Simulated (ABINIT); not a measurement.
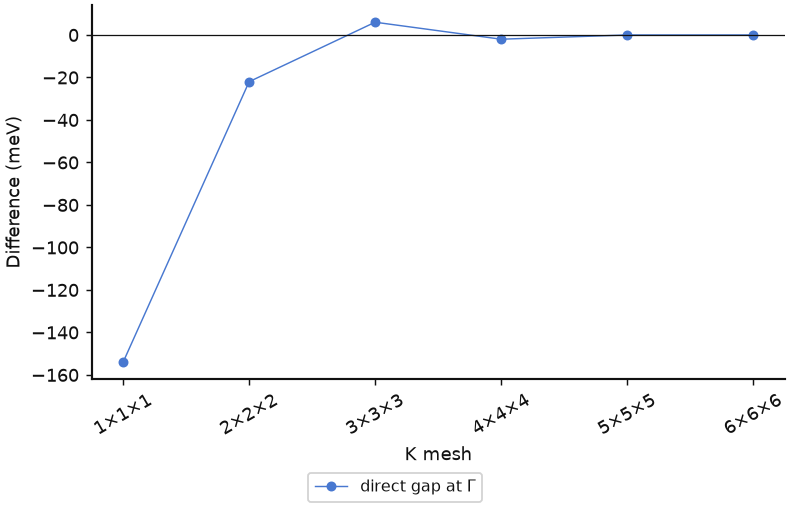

Gaps of Bi2Te2Se, space group P1 (No. 1), 5 atoms in the cell, atoms moved at random, drawn with an rms of 0.05 Å (a = 10.88 Å, b = 10.88 Å, c = 10.88 Å, α = 22.92°, β = 22.92°, γ = 22.92°) as the k mesh is raised, all else fixed. The plot shows differences from the last run. Method: PBEsol, JTH PAW PBE v2.0 sp, no spin polarisation, no spin-orbit coupling, 408 eV cutoff, Gaussian smearing of 0.05 eV (ABINIT).

Q: Which k mesh is enough for 10 meV?

A: The direct gap at Γ starts −154 meV from the last run and stays within 10 meV of it from 3×3×3 on.

| k mesh | direct gap at Γ (eV) |
| --- | --- |
| 1×1×1 | 0.300 |
| 2×2×2 | 0.432 |
| 3×3×3 | 0.460 |
| 4×4×4 | 0.452 |
| 5×5×5 | 0.454 |
| 6×6×6 | 0.454 |

The PAW data sets were made with another functional. This set keeps more shells in the core, which can shift gaps. Spin-orbit coupling is left out, which matters for Bi, Te and Se. With spin-orbit coupling the bands at Γ invert, which makes this a topological insulator. The cell is a database's computed one.

Run times: 6 timed runs behind this (PBEsol single point; inputs of 5 atoms) took 52 s to 18 min of wall time each (median 4.4 min), on one thread of Arm Neoverse V1. Launch command: `abinit run.abi > log 2>&1`. The hosts were shared with other jobs.
